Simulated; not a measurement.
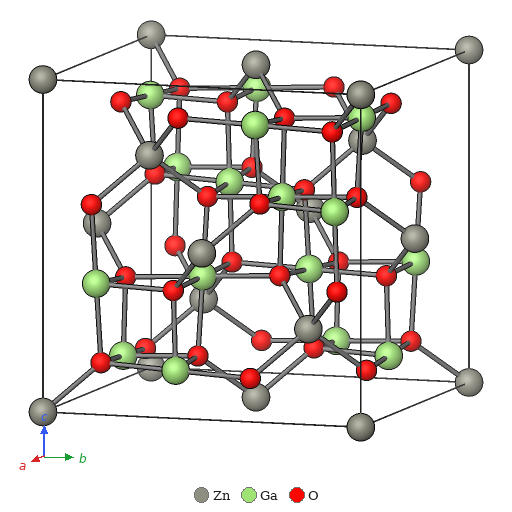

System: ZnGa₂O₄, space group Fd-3m (No. 227). The picture shows the conventional cell.

Input of the run:
```
crystal:
  lattice:
    - [0.0, 4.169854499, 4.169854499]
    - [4.169854499, 0.0, 4.169854499]
    - [4.169854499, 4.169854499, 0.0]
  atoms:
    - { symbol: Zn, position: [0.5, 0.5, 0.5] }
    - { symbol: Zn, position: [0.75, 0.75, 0.75] }
    - { symbol: Ga, position: [0.125, 0.125, 0.625] }
    - { symbol: Ga, position: [0.125, 0.625, 0.125] }
    - { symbol: Ga, position: [0.625, 0.125, 0.125] }
    - { symbol: Ga, position: [0.125, 0.125, 0.125] }
    - { symbol: O, position: [0.8863127091, 0.3410618728, 0.8863127091] }
    - { symbol: O, position: [0.3636872909, 0.3636872909, 0.9089381272] }
    - { symbol: O, position: [0.3636872909, 0.3636872909, 0.3636872909] }
    - { symbol: O, position: [0.9089381272, 0.3636872909, 0.3636872909] }
    - { symbol: O, position: [0.8863127091, 0.8863127091, 0.8863127091] }
    - { symbol: O, position: [0.3410618728, 0.8863127091, 0.8863127091] }
    - { symbol: O, position: [0.3636872909, 0.9089381272, 0.3636872909] }
    - { symbol: O, position: [0.8863127091, 0.8863127091, 0.3410618728] }
basis:
  ecutwfc: 420
kpoints:
  mp_grid: { grid: [6, 6, 6] }
hamiltonian:
  xc: pbesol
scf:
  occupations: { method: fixed }
output:
  eigenvalues: true
phonons:
  method: dfpt
  dielectric: true
  rigid_motions: translations
```

Command:
```bash
dft run input.yaml --threads 4 --pin off --max-ram 12288MiB --backend cpu --events-out ev --progress --plain --runs-dir out
```

Computed with an electronic-structure code: harmonic phonon frequencies at the zone centre with atoms at rest in the given cell, without the long-range term of polar modes, the three translations left out, imaginary frequencies are negative; plane waves with PAW datasets, Γ-centred k mesh. Level: PBEsol, no spin polarisation.

```
      setting            value
  wave cutoff           420 eV
       k mesh            6×6×6
  occupations            fixed
     pressure            0 GPa
phonon method  linear response
```

What does the calculation give for the zone-centre optical phonon frequencies (the three acoustic modes are left out)?

No frequency is imaginary, so the structure is stable to these displacements (zone-boundary modes weren't tested here). The highest mode lies at 682.4 cm⁻¹ (without the field of polar modes).

```json
{"frequency (cm⁻¹)": "127.2"}
{"frequency (cm⁻¹)": "127.2"}
{"frequency (cm⁻¹)": "127.2"}
{"frequency (cm⁻¹)": "167.6"}
{"frequency (cm⁻¹)": "167.6"}
{"frequency (cm⁻¹)": "167.6"}
{"frequency (cm⁻¹)": "177.9"}
{"frequency (cm⁻¹)": "177.9"}
{"frequency (cm⁻¹)": "177.9"}
{"frequency (cm⁻¹)": "209.3"}
{"frequency (cm⁻¹)": "209.3"}
{"frequency (cm⁻¹)": "321.5"}
{"frequency (cm⁻¹)": "321.5"}
{"frequency (cm⁻¹)": "321.5"}
{"frequency (cm⁻¹)": "322.4"}
{"frequency (cm⁻¹)": "322.4"}
{"frequency (cm⁻¹)": "322.4"}
{"frequency (cm⁻¹)": "355.2"}
{"frequency (cm⁻¹)": "355.2"}
{"frequency (cm⁻¹)": "383.1"}
{"frequency (cm⁻¹)": "383.1"}
{"frequency (cm⁻¹)": "383.1"}
{"frequency (cm⁻¹)": "391.6"}
{"frequency (cm⁻¹)": "407.6"}
{"frequency (cm⁻¹)": "407.6"}
{"frequency (cm⁻¹)": "407.6"}
{"frequency (cm⁻¹)": "449.7"}
{"frequency (cm⁻¹)": "449.7"}
{"frequency (cm⁻¹)": "449.7"}
{"frequency (cm⁻¹)": "530.7"}
{"frequency (cm⁻¹)": "530.7"}
{"frequency (cm⁻¹)": "541.1"}
{"frequency (cm⁻¹)": "541.1"}
{"frequency (cm⁻¹)": "541.1"}
{"frequency (cm⁻¹)": "581.4"}
{"frequency (cm⁻¹)": "581.4"}
{"frequency (cm⁻¹)": "581.4"}
{"frequency (cm⁻¹)": "670.9"}
{"frequency (cm⁻¹)": "682.4"}
```

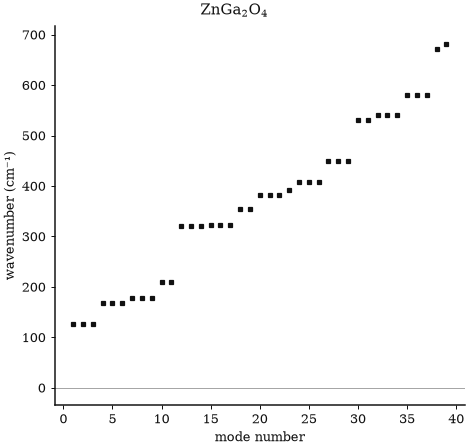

Cost: the PBEsol phonon run behind this needed 3.4 min of wall time on 4 threads of Arm Neoverse V2, with a peak memory of 3.3 GiB. The host was shared, so the time is rough. The program was a development build.
